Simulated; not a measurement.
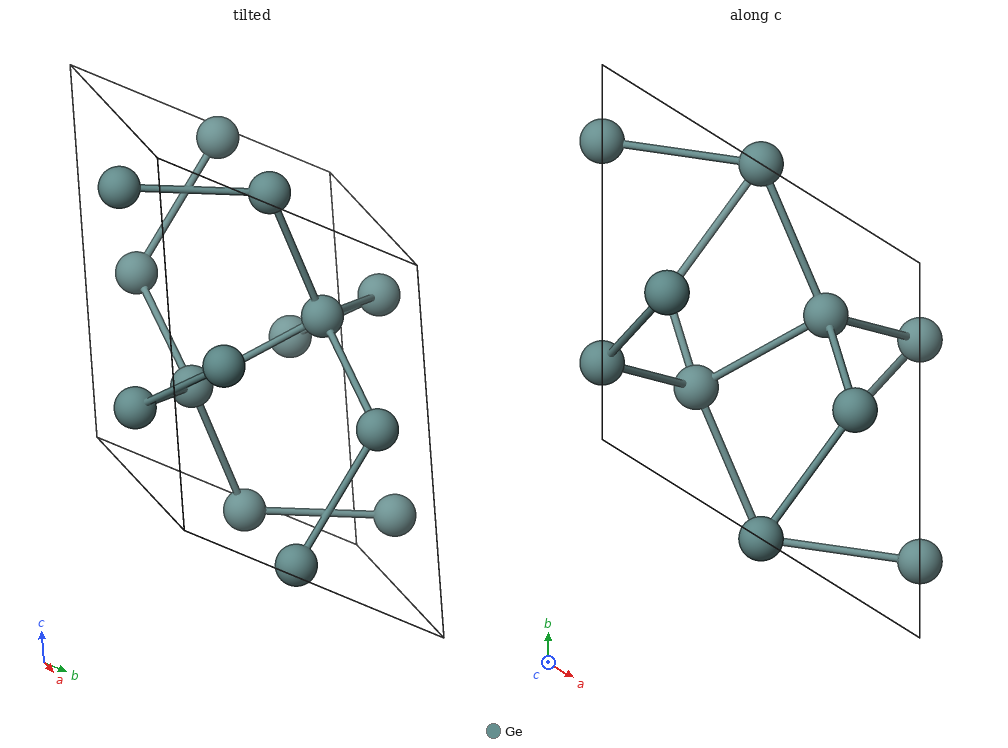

Crystal structure, ball-and-stick style, seen slightly off an axis and along the c axis. Atoms at the boundary of the simulation cell (the box) are drawn once for each face, edge or corner they touch.

The input:
```yaml
crystal:
  lattice:
    - [-3.5737529906, 3.5737529906, 3.3655732048]
    - [3.5737529906, -3.5737529906, 3.3655732048]
    - [3.5737529906, 3.5737529906, -3.3655732048]
  atoms:
    - { symbol: Ge, position: [0.5, 0.0, 0.7958385091] }
    - { symbol: Ge, position: [0.7958385091, 0.5, 0.0] }
    - { symbol: Ge, position: [0.0, 0.7958385091, 0.5] }
    - { symbol: Ge, position: [0.7041614909, 0.7041614909, 0.7041614909] }
    - { symbol: Ge, position: [0.5, 0.0, 0.2041614909] }
    - { symbol: Ge, position: [0.2041614909, 0.5, 0.0] }
    - { symbol: Ge, position: [0.0, 0.2041614909, 0.5] }
    - { symbol: Ge, position: [0.2958385091, 0.2958385091, 0.2958385091] }
basis:
  ecutwfc: 420
kpoints:
  mp_grid: { grid: [8, 8, 8] }
hamiltonian:
  xc: pbesol
scf:
  occupations: { method: gaussian, width: 0.15 }
output:
  forces: true
  stress: true
  eigenvalues: true
```
Run as:
```sh
dft run input.yaml --threads 2 --pin off --max-ram 5120MiB --backend cpu --events-out ev --progress --plain --runs-dir out
```

Method: DFT PBEsol, scalar-relativistic, plane waves, PAW; plane-wave cutoff 420 eV, an 8×8×8 sampling of the Brillouin zone, Gaussian smearing of 0.15 eV, no spin polarisation.

Predict the gap.

Answer. No gap: in this calculation bands cross the Fermi level.

Give the pressure and its sign.

Answer. The computed pressure is -1.7 GPa (stretched: it would shrink). The stress isn't hydrostatic: its largest component is 3.6 GPa in size.

Provenance: a structure listed in the Materials Project. The cell was then strained or its atoms displaced on purpose. The program was used for an electronic-structure calculation on it.

Run time: the PBEsol single point behind this (8 atoms in its input) took 9.4 s of wall time on 2 threads of AMD EPYC 9R45 (Zen 5), with a peak memory of 1.1 GiB. The host was shared with other jobs. The program was a development build.
